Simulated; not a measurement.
System: Te, space group R-3m, 1 atom in the primitive cell.

Space group R-3m:H (No. 166). a = 4.612 Å, b = 4.612 Å, c = 5.073 Å, α = 90.00°, β = 90.00°, γ = 120.00°
```json
{"atom": "Te", "site": "3b", "symmetry": "-3m", "x": "0.0000", "y": "0.0000", "z": "0.5000"}
```

Level of theory: PBEsol, all-electron LAPW, no spin polarisation, no spin-orbit coupling, 7×7×7 k mesh, Fermi-Dirac smearing of 0.05 eV.

What will the band structure look like? The path is Γ–P–Z–Q–Γ–F–P1–Q1.

A metal: 3 bands cross the Fermi level along this path. Bands cross the Fermi level on Γ–P, Z–Q, Q–Γ, Γ–F and F–P1, and not on P–Z and P1–Q1. At F the nearest levels lie 4.39 eV below and 1.77 eV above the Fermi level.

Spin-orbit coupling is left out, which matters for Te. The k mesh is thin for a metal, so its Fermi level is uncertain. This isn't the form of Te at room conditions, which is trigonal, of chains. Bands are joined in order of energy, so crossings between the computed points show as kinks or gaps. In reduced coordinates of the cell that was run, P is (0.468, −0.532, 0.468), Z is (0.5, −0.5, 0.5), Q is (0.436, 0.436, 0.436), F is (0.5, −0.5, 0), P1 is (0.532, −0.468, −0.468) and Q1 is (0.564, −0.436, −0.436).

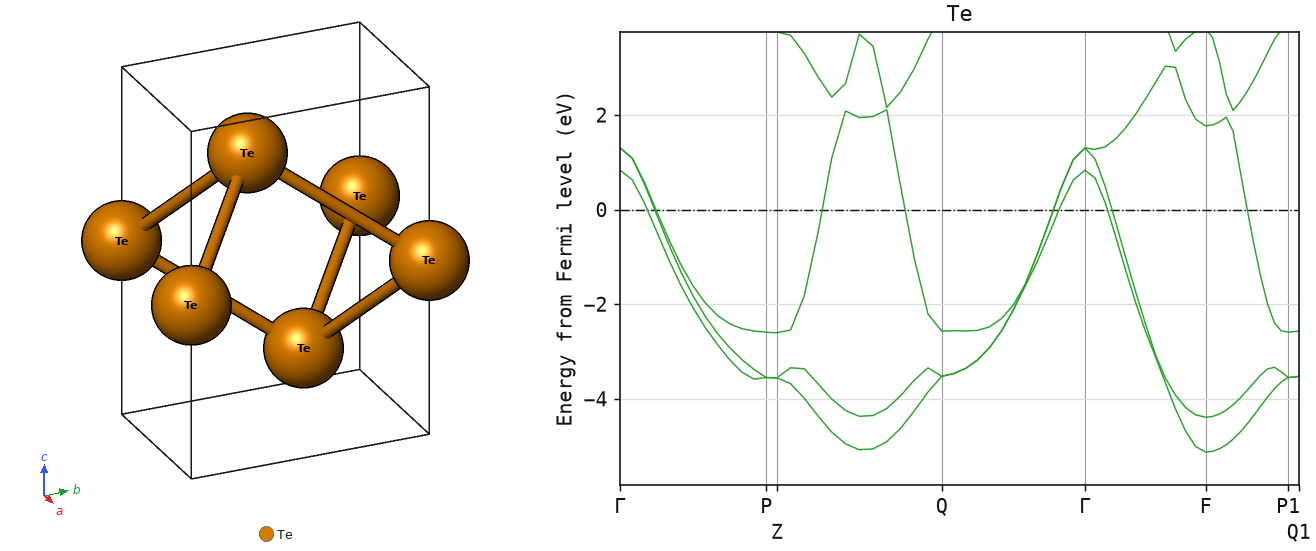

Band structure, beside the structure. Energies are counted from the Fermi level. The path runs straight from each named point to the next.

Time and hardware: the PBEsol band structure behind this took 13 s on one thread of Intel Xeon at 2.5 GHz (Skylake/Cascade Lake), with a peak memory of 0.26 GiB. The command was `dft run input.yaml --threads 1 --pin off --max-ram 3072MiB --backend cpu --events-out ev --progress --plain --runs-dir out`. The host was shared, and the program was a development build.
